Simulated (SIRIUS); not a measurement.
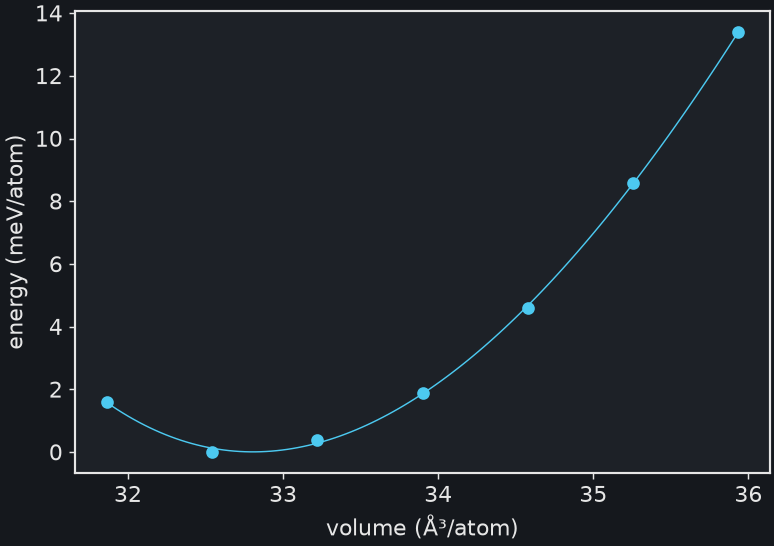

The figure shows the energy against volume for NaI, space group Fm-3m (No. 225).

Structure:
```xyz
2
Lattice="0.0000 3.2364 3.2364 3.2364 0.0000 3.2364 3.2364 3.2364 0.0000" Properties=species:S:1:pos:R:3 pbc="T T T"
I     3.2364    3.2364    3.2364
Na    0.0000    0.0000    0.0000
```

Calculation (SIRIUS 7.12.0): all-electron LAPW DFT, no spin polarisation; energies at scaled volumes of the given cell, shape and fractions fixed, counted from the fit's minimum, third-order Birch-Murnaghan fit. Level: PBEsol.

| setting | value |
| --- | --- |
| k mesh | 7×7×7 |
| occupations | Fermi–Dirac |
| smearing width | 0.05 eV |
| potentials | all electron FP LAPW |
| program settings | basis apw+lo standard, gk cutoff 3.41 1/bohr, pw cutoff 20 1/bohr |

The numbers behind the figure:

```
volume (Å³/atom)  energy (meV/atom)
           31.86               1.60
           32.54               0.01
           33.22               0.37
           33.90               1.90
           34.58               4.58
           35.25               8.59
           35.93              13.40
```

Run time: the PBEsol equation of state behind this (2 atoms in its input) took 6.3 min (wall time) on one thread of Arm Neoverse V1. The host was shared, so the time is rough.
